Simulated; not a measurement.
# Calculations on TiCo3

### Vibrations

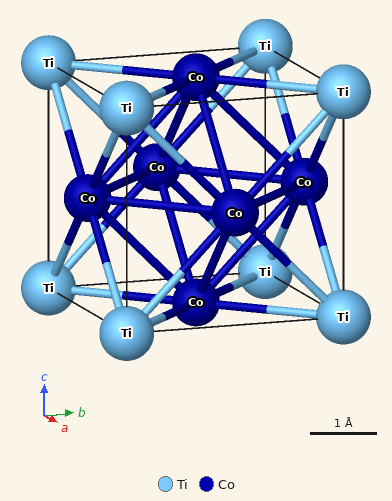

Lattice vibrations of a crystal of TiCo₃, space group Pm-3m (No. 221), at the zone centre. The picture is a ball-and-stick view of the cell of the calculation, seen slightly off an axis.

Method: DFT LDA, scalar-relativistic, plane waves, PAW.

The input:
```yaml
crystal:
  lattice:
    - [3.494221328, 0.0, 0.0]
    - [0.0, 3.494221328, 0.0]
    - [0.0, 0.0, 3.494221328]
  atoms:
    - { symbol: Ti, position: [0.0, 0.0, 0.0] }
    - { symbol: Co, position: [0.0, 0.5, 0.5] }
    - { symbol: Co, position: [0.5, 0.0, 0.5] }
    - { symbol: Co, position: [0.5, 0.5, 0.0] }
basis:
  ecutwfc: 420
kpoints:
  mp_grid: { grid: [12, 12, 12] }
hamiltonian:
  xc: lda
scf:
  occupations: { method: fermi_dirac, width: 0.15 }
output:
  eigenvalues: true
phonons:
  method: dfpt
  eigenvectors: true
```

Run as
```bash
dft run input.yaml --threads 2 --pin off --max-ram 6144MiB --backend cpu --events-out ev --progress --plain --runs-dir out
```

The frequencies depend somewhat on the k-mesh and the smearing.

### List the optical modes.

The calculation's cell holds 4 atoms, so there are 9 optical modes, in 3 levels. The optical modes span 2T₁u + T₂u. No level is unstable.

```tsv
level	symmetry	frequency (cm⁻¹)	activity
1	T₁u	205	infrared-active
2	T₂u	230	silent
3	T₁u	298	infrared-active
```

In this calculation the crystal has no gap, so free carriers would screen its infrared response.

The modes drawn as arrows (one member of each degenerate set):

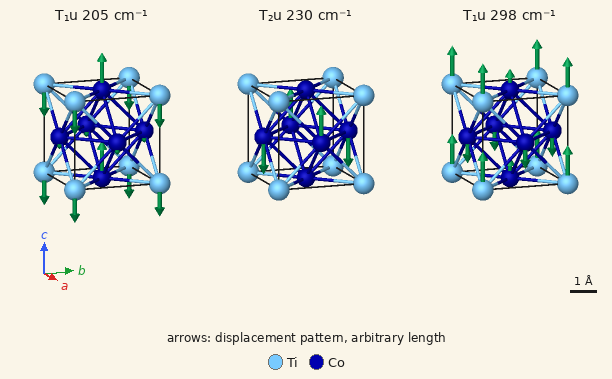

### One mode

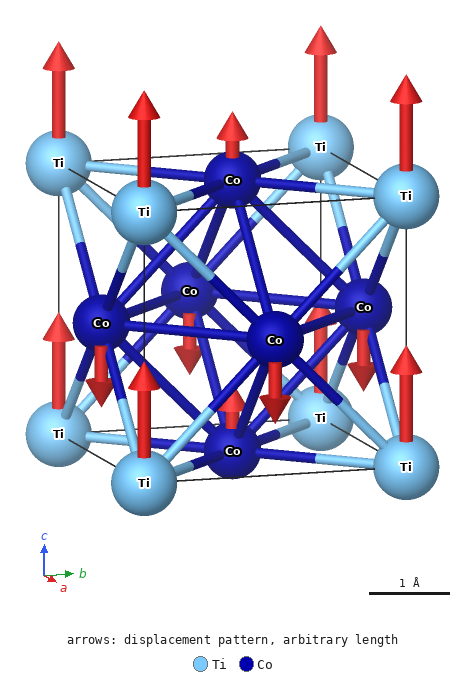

One vibrational mode of a crystal of TiCo₃ at 0.98 times its rest volume at the zone centre. The red arrows give the relative displacements of the atoms. A ball-and-stick model of the cell of the calculation, seen slightly off an axis.

All numbers below come from DFT LDA, scalar-relativistic, plane waves, PAW. Settings: plane-wave cutoff 420 eV; k-point mesh 12 × 12 × 12; occupations fermi dirac; smearing width 0.15 eV; no spin polarisation.

The frequencies depend somewhat on the k-mesh and the smearing.

Describe the mode and give its frequency.

This is the T₁u mode (triply degenerate; one member of the set is drawn) at 311 cm⁻¹, the highest optical level, infrared-active by symmetry. All motion is along c; the kinetic energy is shared as Co 57 %, Ti 43 %. In this calculation the crystal has no gap, so free carriers would screen its infrared response.

### Softest mode

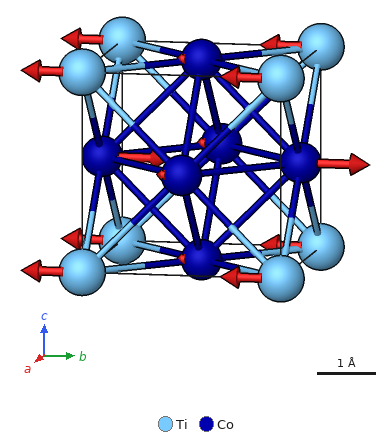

The lowest optical mode of crystalline TiCo3 at 1.02 times its rest volume, space group Pm-3m (No. 221), at the zone centre. The red arrows give the relative displacements of the atoms. Style: ball-and-stick. Shown: the cell of the calculation, slightly off an axis.

Theory: DFT LDA, scalar-relativistic, plane waves, PAW. Settings: plane-wave cutoff 420 eV; k-point mesh 12 × 12 × 12; occupations fermi dirac; smearing width 0.15 eV; no spin polarisation.

The frequencies depend somewhat on the k-mesh and the smearing.

### Is this crystal at a minimum with respect to the drawn distortion?

Yes: this softest mode has a real frequency, and so have all others here. That speaks for this wave vector alone: the rest of the zone isn't judged here. This is the T₁u mode (triply degenerate; one member of the set is drawn) at 197 cm⁻¹, the lowest optical level, infrared-active by symmetry. All motion is along b; the kinetic energy is shared as Co 67 %, Ti 33 %. In this calculation the crystal has no gap, so free carriers would screen its infrared response.

Timing: 3 timed runs behind this (LDA phonon) took 2.4 to 2.5 min of wall time each, on 2 threads of Arm Neoverse V1. The hosts were shared, and the program was a development build.
